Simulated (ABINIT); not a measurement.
**Ge: band-structure run**

Ge (Fmmm, 4 atoms in the cell), computed with Kohn-Sham DFT of a periodic cell, TB-mBJ, JTH PAW LDA v2.0 (ABINIT 10.8.3).

The structure derives from a Materials Project entry. The run did not end well.

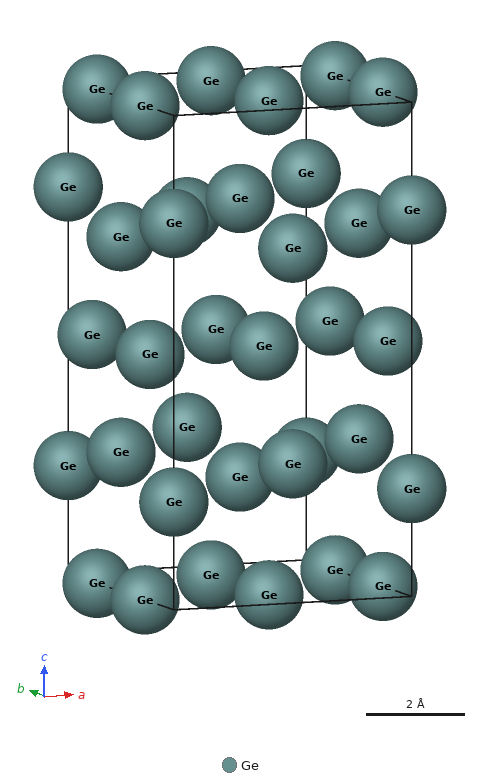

Fig. 1: The structure (spheres-only view of the cell 4 times as large as that of the calculation, set on its symmetry axes, seen slightly off an axis). An atom can appear more than once, as a periodic image.

## Outcome

- outcome: stopped at the time limit
- space group (tolerance 0.01 Å): Fmmm (69)
- electrons treated: 56
- Fermi energy: 8.840 eV
- gap on the k-point mesh: none (metallic)
- hardware: 4 threads of Arm Neoverse V2, 24 GiB of memory available, shared host
- wall time: 30 min
- peak memory: 0.36 GiB

## What went wrong

The run was cut off by its time limit, so the output is incomplete.

## The input
```
# Datasets: ground state, then fixed potential
ndtset 2

# Pseudopotentials
pp_dirpath "./"
pseudos "Ge.LDA_PW-JTH.xml"

# Structure
acell 3*1.0
rprim
     0.0000000000     5.4532582669     9.6672057953
     4.9709189016     0.0000000000     9.6672057953
     4.9709189016     5.4532582669     0.0000000000
ntypat 1
znucl 32
natom 4
typat 1 1 1 1
xcart
     4.9709189016     7.9234751966     9.6672057953
     4.9709189016     2.9830413371     9.6672057953
     4.9709189016     5.4532582669     4.2174732035
     4.9709189016     5.4532582669    15.1169383872
chkprim 0
chksymtnons 0
tolsym 1.0e-6

# Plane-wave basis
ecut 707.496042 eV
pawecutdg 48.0

# Exchange and correlation
ixc -208012
usekden 1
pawxcdev 0

# Bands and occupations
occopt 3
tsmear 0.05 eV

# SCF cycle
nstep 100
diemix 0.3
optforces 0
optstress 0

# Output
iomode 3
prtwf 0
prteig 0
prtebands 0
enunit 1
prtden1 1
prtkden1 1
prtvha1 1
prtvclmb1 1
prtpot1 1

# Dataset 1
kptopt1 1
ngkpt1 4 4 4
nshiftk1 1
shiftk1 0.0 0.0 0.0
nband1 34
tolvrs1 1.0e-7

# Dataset 2: bands along G-Y-C-D-X-G-Z-D1-H-C
iscf2 -2
getden2 1
getkden2 1
nband2 40
nbdbuf2 4
tolwfr2 1.0e-11
kptopt2 -9
ndivsm2 5
prteig2 1
kptbounds2
     0.0000000000     0.0000000000     0.0000000000
     0.5000000000     0.0000000000     0.5000000000
     0.5000000000     0.1083705569     0.6083705569
     0.0286819066     0.5000000000     0.5286819066
     0.0000000000     0.5000000000     0.5000000000
     0.0000000000     0.0000000000     0.0000000000
     0.5000000000     0.5000000000     0.0000000000
     0.9713180934     0.5000000000     0.4713180934
     0.9098640972     0.4098640972     0.5000000000
     0.5000000000     0.1083705569     0.6083705569
```

Command:
```bash
mpirun --bind-to none -np 4 abinit run.abi > log 2>&1
```

## Log
```
.Version 10.8.3 of ABINIT
 DATASET    1 : space group Fm m m (# 69); Bravais oF (face-center ortho.)
================================================================================
 Values of the parameters that define the memory need for DATASET  1.
     intxc =       0    ionmov =       0      iscf =       7    lmnmax =      18
     lnmax =       6     mgfft =      54  mpssoang =       3    mqgrid =    3001
     natom =       4  nloc_mem =       2    nspden =       1   nspinor =       1
    nsppol =       1      nsym =       8    n1xccc =       1    ntypat =       1
    occopt =       3   xclevel =       2
       mpw =        3342          nfft =      157464          nkpt =          18
Pmy_natom=         1
 PAW method is used; the additional fine FFT grid is defined by:
   mgfftf=        72    nfftf =    373248
================================================================================
================================================================================

 DATASET    2 : space group Fm m m (# 69); Bravais oF (face-center ortho.)
================================================================================
 Values of the parameters that define the memory need for DATASET  2.
     intxc =       0    ionmov =       0      iscf =      -2    lmnmax =      18
     lnmax =       6     mgfft =      54  mpssoang =       3    mqgrid =    3001
     natom =       4  nloc_mem =       2    nspden =       1   nspinor =       1
    nsppol =       1      nsym =       8    n1xccc =       1    ntypat =       1
    occopt =       3   xclevel =       2
       mpw =        3351          nfft =      157464          nkpt =         507
Pmy_natom=         1
 PAW method is used; the additional fine FFT grid is defined by:
   mgfftf=        72    nfftf =    373248
================================================================================
================================================================================

--------------------------------------------------------------------------------
------------- Echo of variables that govern the present computation ------------
--------------------------------------------------------------------------------
 -outvars: echo values of preprocessed input variables --------
            acell      1.0000000000E+00  1.0000000000E+00  1.0000000000E+00 Bohr
              amu      7.26100000E+01
          chkprim           0
      chksymtnons           0
           diemix      3.00000000E-01
             ecut      2.60000000E+01 Hartree
           enunit           1
           getden1          0
           getden2          1
          getkden1          0
          getkden2          1
             iscf1          7
             iscf2         -2
                       outvar_i_n : Printing only first  50 k-points.
              ixc     -208012
           jdtset        1    2
                       outvar_i_n : Printing only first  50 k-points.
           kptopt1          1
           kptopt2         -9
         kptrlatt        4    0    0      0    4    0      0    0    4
          kptrlen1     2.95155716E+01
          kptrlen2     3.00000000E+01
            natom           4
            nband1         34
            nband2         40
           nbdbuf1          0
           nbdbuf2          4
           ndtset           2
           ndivsm1          0
           ndivsm2          5
            ngfft          54      54      54
          ngfftdg          72      72      72
             nkpt1         18
             nkpt2        507
            nstep         100
             nsym           8
           ntypat           1
           occopt           3
        optforces           0
        optstress           0
        pawecutdg      4.80000000E+01 Hartree
         pawxcdev           0
        prtebands           0
           prteig1          0
           prteig2          1
          prtkden           1
           prtpot1          1
           prtpot2          0
         prtvclmb1          1
         prtvclmb2          0
           prtvha1          1
           prtvha2          0
            prtwf           0
            rprim      0.0000000000E+00  5.4532582669E+00  9.6672057953E+00
                       4.9709189016E+00  0.0000000000E+00  9.6672057953E+00
                       4.9709189016E+00  5.4532582669E+00  0.0000000000E+00
           shiftk1     0.00000000E+00  0.00000000E+00  0.00000000E+00
           shiftk2     5.00000000E-01  5.00000000E-01  5.00000000E-01
          spgroup          69
           tolsym      1.00000000E-06
           tolvrs1     1.00000000E-07
           tolvrs2     0.00000000E+00
           tolwfr1     0.00000000E+00
           tolwfr2     1.00000000E-11
           tsmear      1.83746611E-03 Hartree
            typat      1  1  1  1
          usekden           1
           useylm           1
                       outvars : Printing only first  50 k-points.
           xangst      2.6304969982E+00  4.1929225024E+00  5.1156649965E+00
                       2.6304969982E+00  1.5785574937E+00  5.1156649965E+00
                       2.6304969982E+00  2.8857399980E+00  2.2317907053E+00
                       2.6304969982E+00  2.8857399980E+00  7.9995392877E+00
            xcart      4.9709189016E+00  7.9234751966E+00  9.6672057953E+00
                       4.9709189016E+00  2.9830413371E+00  9.6672057953E+00
                       4.9709189016E+00  5.4532582669E+00  4.2174732034E+00
                       4.9709189016E+00  5.4532582669E+00  1.5116938387E+01
             xred      7.2649000000E-01  2.7351000000E-01  7.2649000000E-01
                       2.7350999999E-01  7.2649000001E-01  2.7350999999E-01
                       2.1813299999E-01  2.1813300000E-01  7.8186700000E-01
                       7.8186700000E-01  7.8186700001E-01  2.1813299999E-01
            znucl       32.00000

================================================================================

 chkinp: Checking input parameters for consistency, jdtset=   1.

 chkinp: Checking input parameters for consistency, jdtset=   2.

================================================================================
== DATASET  1 ==================================================================

--- !DatasetInfo
iteration_state: {dtset: 1, }
dimensions: {natom: 4, nkpt: 18, mband: 34, nsppol: 1, nspinor: 1, nspden: 1, mpw: 3342, }
cutoff_energies: {ecut:  26.0, pawecutdg:  48.0, }
electrons: {nelect:   5.60000000E+01, charge:   0.00000000E+00, occopt:   3.00000000E+00, tsmear:   1.83746611E-03, }
meta: {optdriver: 0, ionmov: 0, optcell: 0, iscf: 7, paral_kgb: 0, }
...

 Real(R)+Recip(G) space primitive vectors, cartesian coordinates (Bohr,Bohr^-1):
 R(1)=  0.0000000  5.4532583  9.6672058  G(1)= -0.1005850  0.0916883  0.0517213
 R(2)=  4.9709189  0.0000000  9.6672058  G(2)=  0.1005850 -0.0916883  0.0517213
 R(3)=  4.9709189  5.4532583  0.0000000  G(3)=  0.1005850  0.0916883 -0.0517213
 Unit cell volume ucvol=  5.2411152E+02 bohr^3
 Angles (23,13,12)=  7.20575336E+01  6.87092048E+01  3.92332616E+01 degrees

 Coarse grid specifications (used for wave-functions):

 getcut: wavevector=  0.0000  0.0000  0.0000  ngfft=  54  54  54
         ecut(hartree)=     26.000   => boxcut(ratio)=   2.12139

 Fine grid specifications (used for densities):

 getcut: wavevector=  0.0000  0.0000  0.0000  ngfft=  72  72  72
         ecut(hartree)=     48.000   => boxcut(ratio)=   2.08038

--- Pseudopotential description ------------------------------------------------
- pspini: atom type   1  psp file is ./Ge.LDA_PW-JTH.xml
 Pseudopotential format is: paw10
 basis_size (lnmax)=  6 (lmn_size= 18), orbitals=   0   0   1   1   2   2
 Spheres core radius: rc_sph= 2.30476891
 Shapefunction is SIN type: shapef(r)=[sin(pi*r/rshp)/(pi*r/rshp)]**2
 Radius for shape functions =  1.99988291
 Compensation charge density is not taken into account in XC energy/potential

   4.35256219E+03                                ecore*ucvol(ha*bohr**3)
--------------------------------------------------------------------------------

================================================================================

--- !BeginCycle
iteration_state: {dtset: 1, }
solver: {iscf: 7, nstep: 100, nline: 4, wfoptalg: 10, }
tolerances: {tolvrs: 1.00E-07, }
...

     iter   Etot(hartree)      deltaE(h)  residm     vres2
 ETOT  1  -314.89984115703    -3.149E+02 7.863E+00 2.613E+03
 ETOT  2  -314.59575276985     3.041E-01 5.034E-01 3.789E+03
 ETOT  3  -314.62420492973    -2.845E-02 6.372E-01 3.221E+03
 ETOT  4  -317.72218896009    -3.098E+00 4.959E-01 2.743E+02
 ETOT  5  -317.48772290784     2.345E-01 1.116E-01 1.103E+02
 ETOT  6  -317.03074332464     4.570E-01 3.632E-02 5.142E+01
 ETOT  7  -316.79029004639     2.405E-01 3.118E-02 2.496E+01
 ETOT  8  -316.69317702739     9.711E-02 9.925E-03 1.204E+01
 ETOT  9  -316.66352439266     2.965E-02 1.461E-02 5.266E+00
 ETOT 10  -316.65038243911     1.314E-02 2.718E-03 2.547E+00
 ETOT 11  -316.61883300288     3.155E-02 5.882E-03 1.228E+00
 ETOT 12  -316.61615144226     2.682E-03 5.069E-04 6.027E-01
 ETOT 13  -316.61769613502    -1.545E-03 1.113E-03 2.955E-01
 ETOT 14  -316.62571228270    -8.016E-03 2.478E-04 1.471E-01
 ETOT 15  -316.63011064857    -4.398E-03 6.204E-04 7.266E-02
 ETOT 16  -316.62844649092     1.664E-03 1.183E-04 3.596E-02
 ETOT 17  -316.62623470909     2.212E-03 5.215E-04 1.730E-02
 ETOT 18  -316.62519134592     1.043E-03 9.741E-05 8.431E-03
 ETOT 19  -316.62541638230    -2.250E-04 4.094E-04 4.312E-03
 ETOT 20  -316.62515107933     2.653E-04 8.741E-05 2.105E-03
 ETOT 21  -316.62513234107     1.874E-05 2.946E-04 1.202E-03
 ETOT 22  -316.62518431212    -5.197E-05 8.195E-05 5.079E-04
 ETOT 23  -316.62517772009     6.592E-06 2.103E-04 2.398E-04
 ETOT 24  -316.62530614038    -1.284E-04 7.434E-05 1.174E-04
 ETOT 25  -316.62539993766    -9.380E-05 1.503E-04 5.945E-05
 ETOT 26  -316.62536027991     3.966E-05 6.620E-05 3.497E-05
 ETOT 27  -316.62537304521    -1.277E-05 1.052E-04 1.880E-05
 ETOT 28  -316.62544989949    -7.685E-05 5.798E-05 1.038E-05
 ETOT 29  -316.62548142543    -3.153E-05 9.055E-05 7.258E-06
 ETOT 30  -316.62548207110    -6.457E-07 5.029E-05 5.668E-06
 ETOT 31  -316.62546912993     1.294E-05 7.752E-05 3.333E-06
 ETOT 32  -316.62540536688     6.376E-05 4.323E-05 1.640E-06
 ETOT 33  -316.62541907133    -1.370E-05 6.607E-05 2.414E-06
 ETOT 34  -316.62540352250     1.555E-05 3.694E-05 2.682E-06
 ETOT 35  -316.62535896549     4.456E-05 5.589E-05 1.109E-06
 ETOT 36  -316.62536030363    -1.338E-06 3.141E-05 2.716E-07
 ETOT 37  -316.62540378949    -4.349E-05 4.707E-05 1.673E-07
 ETOT 38  -316.62539911951     4.670E-06 2.654E-05 8.990E-08

 At SCF step   38       vres2   =  8.99E-08 < tolvrs=  1.00E-07 =>converged.

Result for kinetic energy density :

--------------------------------------------------------------------------------
 Total kinetic energy density [Ha/Bohr^3]
)     Maximum=    5.4999E-01  at reduced coord.    0.6389    0.3472    0.7222
)     Minimum=    4.8473E-03  at reduced coord.    0.3333    0.3333    0.1667
   Integrated=    2.5697E+01
--------------------------------------------------------------------------------

--- !ResultsGS
iteration_state: {dtset: 1, }
comment   : Summary of ground state results
lattice_vectors:
- [  0.0000000,   5.4532583,   9.6672058, ]
- [  4.9709189,   0.0000000,   9.6672058, ]
- [  4.9709189,   5.4532583,   0.0000000, ]
lattice_lengths: [  11.09923,   10.87037,    7.37889, ]
lattice_angles: [ 72.058,  68.709,  39.233, ] # degrees, (23, 13, 12)
lattice_volume:   5.2411152E+02
convergence: {deltae:  4.670E-06, res2:  8.990E-08, residm:  2.654E-05, diffor:  0.000E+00, }
etotal    :  -3.16625399E+02
entropy   :   0.00000000E+00
fermie    :   3.24876948E-01
cartesian_stress_tensor: null
pressure_GPa: null
xred      :
- [  7.2649E-01,   2.7351E-01,   7.2649E-01, Ge]
- [  2.7351E-01,   7.2649E-01,   2.7351E-01, Ge]
- [  2.1813E-01,   2.1813E-01,   7.8187E-01, Ge]
- [  7.8187E-01,   7.8187E-01,   2.1813E-01, Ge]
cartesian_forces: null
force_length_stats: {min: null, max: null, mean: null, }
...

 Integrated electronic density in atomic spheres:
 ------------------------------------------------
 Atom  Sphere_radius  Integrated_density
    1        2.30477         12.21156214
    2        2.30477         12.21156214
    3        2.30477         12.15042563
    4        2.30477         12.15042563

================================================================================

 ----iterations are completed or convergence reached----

 Mean square residual over all n,k,spin=   57.582E-09; max=  26.539E-06
 reduced coordinates (array xred) for    4 atoms
       0.726489999996      0.273510000004      0.726489999996
       0.273509999995      0.726490000005      0.273509999995
       0.218132999993      0.218133000002      0.781866999998
       0.781866999998      0.781867000007      0.218132999993
 rms dE/dt=  0.0000E+00; max dE/dt=  0.0000E+00; dE/dt below (all hartree)
    1       0.000000000000      0.000000000000      0.000000000000
    2       0.000000000000      0.000000000000      0.000000000000
    3       0.000000000000      0.000000000000      0.000000000000
    4       0.000000000000      0.000000000000      0.000000000000

 cartesian coordinates (angstrom) at end:
    1      2.63049699818913     4.19292250235136     5.11566499651164
    2      2.63049699818913     1.57855749370402     5.11566499651164
    3      2.63049699818913     2.88573999802769     2.23179070534574
    4      2.63049699818913     2.88573999802769     7.99953928767755
 length scales=  1.000000000000  1.000000000000  1.000000000000 bohr
              =  0.529177210544  0.529177210544  0.529177210544 angstroms
 Fermi (or HOMO) energy (eV) =   8.84035   Average Vxc (eV)=  -9.41327
 Eigenvalues (   eV  ) for nkpt=  18  k points:
 kpt#   1, nband= 34, wtk=  0.01563, kpt=  0.0000  0.0000  0.0000 (reduced coord)
 -16.94027  -16.90427  -16.86792  -16.86756  -16.86313  -16.85559  -16.83640  -16.83267
 -16.80208  -16.80124  -16.77001  -16.76673  -16.75658  -16.75488  -16.70399  -16.68960
 -16.67858  -16.67736  -16.64837  -16.58781   -4.17615    0.45796    2.58745    5.21012
   6.04946    6.39782    6.75379    6.89818    7.05881   11.75591   12.46683   12.96318
  15.09509   15.94456
 prteigrs : prtvol=0 or 1, do not print more k-points.

--- !EnergyTerms
iteration_state     : {dtset: 1, }
comment             : Components of total free energy in Hartree
kinetic             :  2.56972335941086E+01
hartree             :  7.12541900696581E+01
xc                  : -1.26376353844293E+00
Ewald energy        : -2.20353874796983E+02
psp_core            :  8.30464899386339E+00
local_psp           : -2.50781889173928E+02
PAW spherical_terms :  5.05187211309655E+01
internal            : -3.16624733720758E+02
'-kT*entropy'       : -6.65398756008210E-04
total_energy        : -3.16625399119514E+02
total_energy_eV     : -8.61581603072899E+03
...

--- !EnergyTermsDC
iteration_state     : {dtset: 1, }
comment             : '"Double-counting" decomposition of free energy'
band_energy         : -2.26193679258078E+01
Ewald energy        : -2.20353874796983E+02
psp_core            :  8.30464899386339E+00
xc_dc               : -6.38705187055021E+01
PAW spherical_terms : -1.80855342448953E+01
internal            : -3.16624646679325E+02
'-kT*entropy'       : -6.65398756008210E-04
total_energy_dc     : -3.16625312078081E+02
total_energy_dc_eV  : -8.61581366221093E+03
...

--- !EnergyTermsWithPAWCore
iteration_state     : {dtset: 1, }
comment             : 'Components of total free energy, including PAW core contributions'
Total energy        : -8.08865770342250E+03
Total energy DC     : -8.08865761638106E+03
Total energy (eV)   : -2.20103588979359E+05
Total energy DC (eV): -2.20103586610841E+05
...

================================================================================
== DATASET  2 ==================================================================

--- !DatasetInfo
iteration_state: {dtset: 2, }
dimensions: {natom: 4, nkpt: 507, mband: 40, nsppol: 1, nspinor: 1, nspden: 1, mpw: 3351, }
cutoff_energies: {ecut:  26.0, pawecutdg:  48.0, }
electrons: {nelect:   5.60000000E+01, charge:   0.00000000E+00, occopt:   3.00000000E+00, tsmear:   1.83746611E-03, }
meta: {optdriver: 0, ionmov: 0, optcell: 0, iscf: -2, paral_kgb: 0, }
...

 mkfilename : getden/=0, take file _DEN from output of DATASET   1.

 mkfilename : getkden/=0, take file _KDEN from output of DATASET   1.

 Real(R)+Recip(G) space primitive vectors, cartesian coordinates (Bohr,Bohr^-1):
 R(1)=  0.0000000  5.4532583  9.6672058  G(1)= -0.1005850  0.0916883  0.0517213
 R(2)=  4.9709189  0.0000000  9.6672058  G(2)=  0.1005850 -0.0916883  0.0517213
 R(3)=  4.9709189  5.4532583  0.0000000  G(3)=  0.1005850  0.0916883 -0.0517213
 Unit cell volume ucvol=  5.2411152E+02 bohr^3
 Angles (23,13,12)=  7.20575336E+01  6.87092048E+01  3.92332616E+01 degrees

 Coarse grid specifications (used for wave-functions):

 getcut: wavevector=  0.0000  0.0000  0.0000  ngfft=  54  54  54
         ecut(hartree)=     26.000   => boxcut(ratio)=   2.12139

 Fine grid specifications (used for densities):

 getcut: wavevector=  0.0000  0.0000  0.0000  ngfft=  72  72  72
         ecut(hartree)=     48.000   => boxcut(ratio)=   2.08038
--------------------------------------------------------------------------------

================================================================================
```
